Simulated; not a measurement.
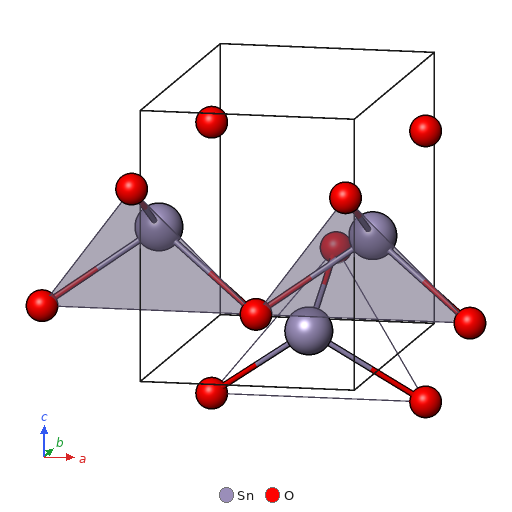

System: SnO, space group Pmn2_1 (No. 31). The picture shows the conventional cell.

Structure:
```
Sn O
1.0
     3.35500    0.00000    0.00000
     0.00000    5.67410    0.00000
     0.00000    0.00000    4.22197
Sn O
2 2
Direct
  0.00000 0.23191 0.51314
  0.50000 0.76809 0.01314
  0.00000 0.89125 0.73686
  0.50000 0.10875 0.23686
```

Method: volume and cell lengths of one structure relaxed by several density functionals; plane waves with PAW datasets, Γ-centred k mesh. All runs: no spin polarisation.

occupations Gaussian; smearing width 0.02 eV.

The space group named is that of the starting cell.

What does the calculation give for the volume by functional? The cases: LDA; PBE+D3(BJ).

LDA gives 17.33 Å³/atom, PBE+D3(BJ) 18.73 Å³/atom.

```tsv
functional	volume (Å³/atom)	gap on the k mesh (eV)
LDA	17.33	1.194
PBE+D3(BJ)	18.73	1.314
```

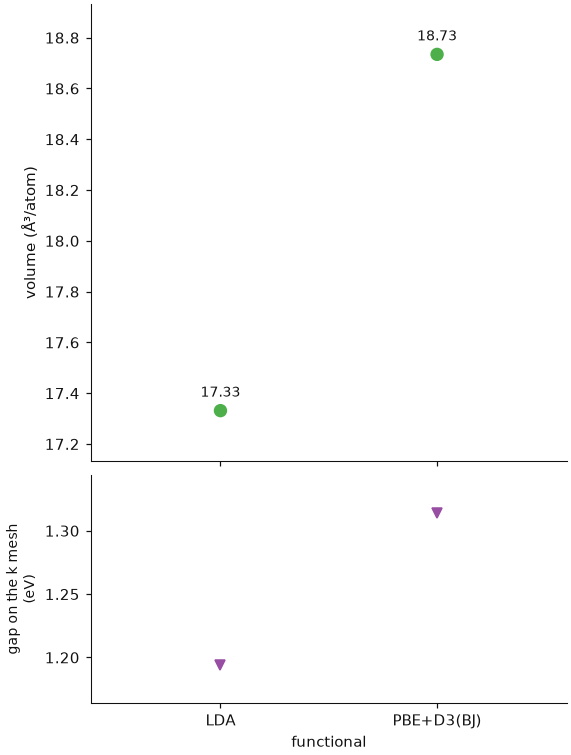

Wall time of the runs with 4 atoms in the input, where recorded: LDA cell relaxation, 7.4 min; PBE+D3(BJ) cell relaxation, 8.1 min. They ran on one thread of Intel Xeon at 2.5 GHz (Skylake/Cascade Lake). This isn't a like-for-like benchmark. The hosts were shared with other jobs. The program was a development build.
